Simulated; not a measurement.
# IrCl3: the cost of one run

Computed with an electronic-structure code (DFT PBE+D3(BJ), scalar-relativistic, plane waves, PAW, unless a step's input says otherwise).

3 further runs of the same task are left out: 3 set aside as unsound or not needed.

## (1) The starting structure

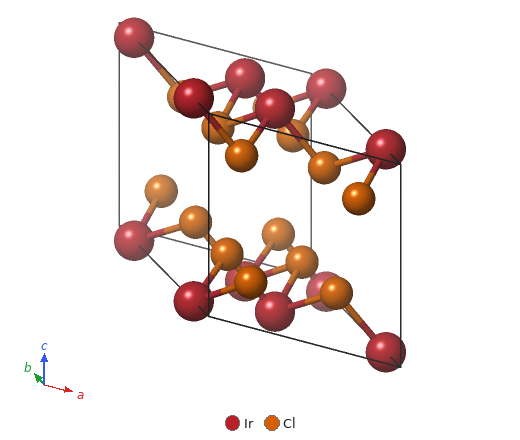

The starting structure, seen slightly off an axis (iridium red, chlorine orange). Atoms on the faces are drawn again on the opposite ones. The cell drawn here is the conventional one.

Structure file:

```
CELL_PARAMETERS angstrom
3.04034 -5.26761 0.00000
3.04034 5.26761 0.00000
-1.92874 0.00000 5.80466
ATOMIC_POSITIONS crystal
Ir 0.16663 0.83337 0.00000
Ir 0.83337 0.16663 0.00000
Cl 0.92254 0.57067 0.22329
Cl 0.42933 0.07746 0.77671
Cl 0.78106 0.78106 0.77613
Cl 0.21894 0.21894 0.22387
Cl 0.57067 0.92254 0.22329
Cl 0.07746 0.42933 0.77671
```

The structure comes from the Materials Project (structure only).

(A quick probe on a coarse mesh, which set the mesh and smearing, is not shown.)

## (3) Relaxing cell and atoms

File input.yaml:

```yaml
crystal:
  lattice:
    - [3.040341903, -5.2676135323, 0.0]
    - [3.040341903, 5.2676135323, 0.0]
    - [-1.9287371687, 0.0, 5.8046582228]
  atoms:
    - { symbol: Ir, position: [0.16663007, 0.83336993, 0.0] }
    - { symbol: Ir, position: [0.83336993, 0.16663007, 0.0] }
    - { symbol: Cl, position: [0.92254387, 0.57067309, 0.22328673] }
    - { symbol: Cl, position: [0.42932691, 0.07745613, 0.77671327] }
    - { symbol: Cl, position: [0.78106406, 0.78106406, 0.7761277] }
    - { symbol: Cl, position: [0.21893594, 0.21893594, 0.2238723] }
    - { symbol: Cl, position: [0.57067309, 0.92254387, 0.22328673] }
    - { symbol: Cl, position: [0.07745613, 0.42932691, 0.77671327] }
basis:
  ecutwfc: 420
kpoints:
  mp_grid: { grid: [6, 6, 4] }
hamiltonian:
  xc: pbe
  dispersion: d3bj
scf:
  occupations: { method: gaussian, width: 0.02 }
output:
  forces: true
  stress: true
  eigenvalues: true
relax:
  adjacent_minimum: "off"
  f_tol: 0.02
  max_steps: 70
  cell: { stress_tol: 0.1 }
```

The run is started by

```
$ dft run input.yaml --threads 2 --pin off --max-ram 5120MiB --backend cpu --events-out ev --progress --plain --runs-dir out
```

Q: Estimate wall time and peak memory on 2 threads of AMD EPYC 7B13 (Zen 3), shared host.

About 41 s, with a peak of 0.68 GiB.
